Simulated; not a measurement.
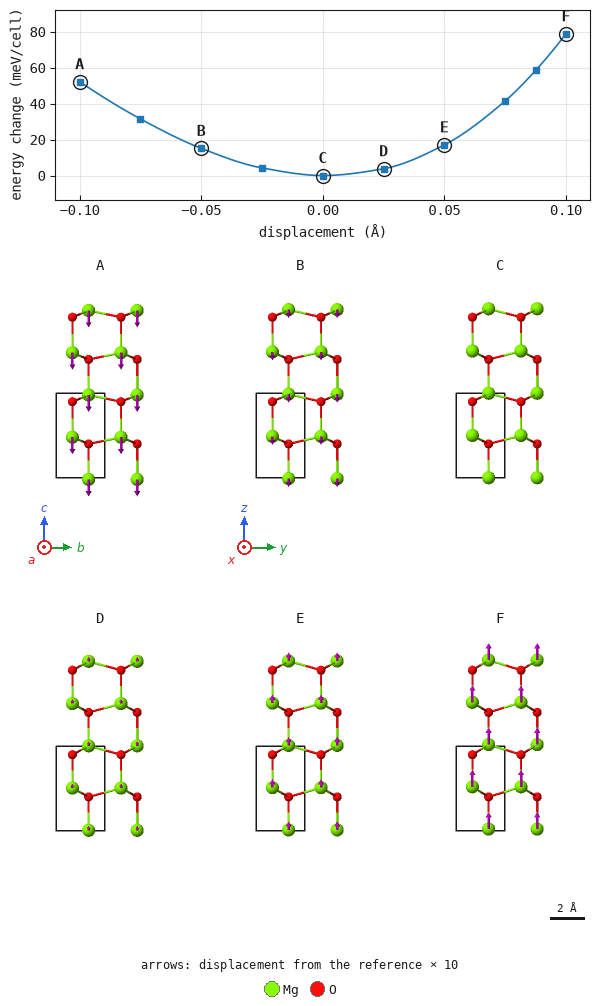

Energy scan for crystalline MgO (P6_3mc), in which the whole Mg sublattice is shifted rigidly, along Cartesian [0 0 1], all else fixed. The lettered frames are marked on the plot. A ball-and-stick model of the cell of the calculation, repeated 2 × 2 × 2 with one cell outlined, seen along the a axis. Purple arrows: displacements from the reference.

Method: DFT PBEsol, scalar-relativistic, plane waves, PAW. Settings: plane-wave cutoff 420 eV; k-point mesh 9 × 9 × 6; occupations gaussian; smearing width 0.05 eV; no spin polarisation. Energies (free energies at the smearing named) are counted from the cell as listed in its source, which wasn't relaxed.

Question: Read off the main features of the energy profile.

Answer: Of the computed points the lowest is at the displacement 0.00 Å, 0.0 meV/cell. At the ends of the scan the energy is 52.2 meV/cell (−0.10 Å) and 78.9 meV/cell (0.10 Å). A fit over the points gives a curvature at zero of about 13 eV/Å² per cell. The well is lopsided: at ±0.1000 Å the energy is 1.5 times higher on the positive side. At the highest point the shortest interatomic distance is 1.90 Å, against 1.97 Å in the reference. The distortion keeps the space group P6_3mc.

Run times: 10 of the runs behind this (PBEsol single point; inputs of 4 atoms) needed 1.3 to 1.4 s of wall time each (median 1.3 s), on one thread (processor not recorded). The program was a development build.
